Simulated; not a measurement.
W₂N

Input file:

```
crystal:
  lattice:
    - [2.8028669321, 0.0, 0.0]
    - [-1.401433466, 2.4273539666, 0.0]
    - [0.0, 0.0, 17.4315857939]
  atoms:
    - { symbol: W, position: [0.0, 0.0, 0.0758534222] }
    - { symbol: W, position: [0.0, 0.0, 0.9241465778] }
    - { symbol: W, position: [0.3333333333, 0.6666666667, 0.2627331182] }
    - { symbol: W, position: [0.6666666667, 0.3333333333, 0.7372668818] }
    - { symbol: W, position: [0.3333333333, 0.6666666667, 0.4173902823] }
    - { symbol: W, position: [0.6666666667, 0.3333333333, 0.5826097177] }
    - { symbol: "N", position: [0.0, 0.0, 0.5] }
    - { symbol: "N", position: [0.3333333333, 0.6666666667, 0.1505566331] }
    - { symbol: "N", position: [0.6666666667, 0.3333333333, 0.8494433669] }
basis:
  ecutwfc: 420
kpoints:
  mp_grid: { grid: [12, 12, 2] }
hamiltonian:
  xc: pbesol
scf:
  occupations: { method: gaussian, width: 0.1 }
output:
  forces: true
  stress: true
  eigenvalues: true
  write_density: true
  write_potential: true
  elf: true
  volumetric_format: npy
relax:
  adjacent_minimum: "off"
  f_tol: 0.005
  max_steps: 80
  cell: { stress_tol: 0.05 }
```

Launched as:

```sh
dft run input.yaml --threads 2 --pin off --max-ram 5120MiB --backend cpu --events-out ev --progress --plain --runs-dir out
```

Below, planes, directions and counts refer to the conventional cell (a = 2.80 Å, b = 2.80 Å, c = 17.45 Å, α = 90.00°, β = 90.00°, γ = 120.00°).

The fields are those of the run's last geometry, not of the input's.

Space group P-3m1; a cell that goes back to a database of computed crystals (as listed there, or changed since), not necessarily the ambient phase; computed without spin polarisation.

Method: DFT PBEsol, scalar-relativistic, plane waves, PAW.

Predict the valence pseudo-density and electron localisation function between the atoms.

W–W (2.65 Å): the density is about 0.59 e/Å³ at the midpoint; the ELF peaks at about 0.65 between the atoms.
W–W (2.80 Å): ρ at the midpoint is about 0.38 e/Å³; the ELF is about 0.35 at the midpoint.

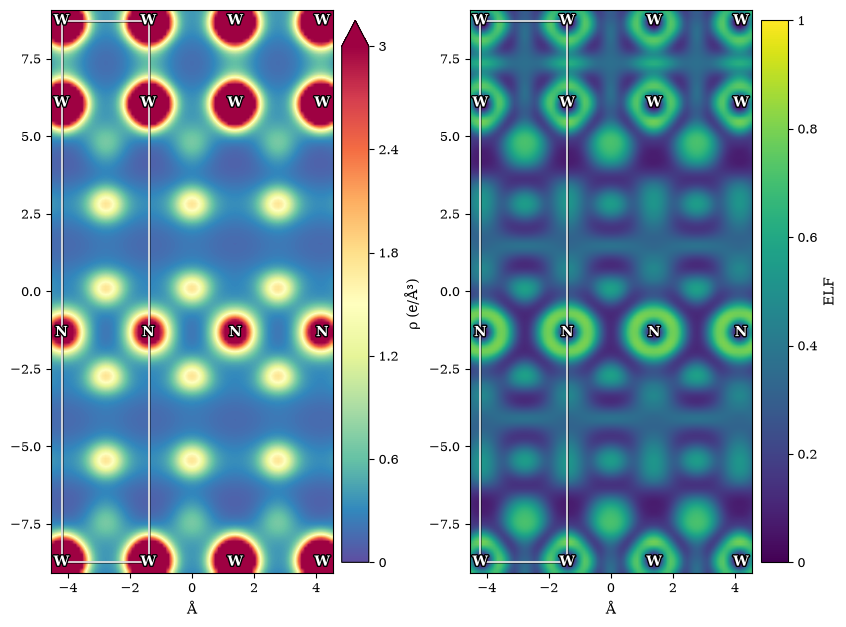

Computed valence pseudo-density and electron localisation function on the (010) plane of the conventional cell, in this order. Atoms just off the plane (W, 0.8 Å away and N, 0.8 Å away) can leave unmarked features too.

Run time: a run of the PBEsol cell relaxation behind this (9 atoms in its input) took 69 s (wall time) on 2 threads of Intel Xeon Platinum 8375C (Ice Lake), with a peak memory of 0.57 GiB. The host was shared, and the program was a development build.
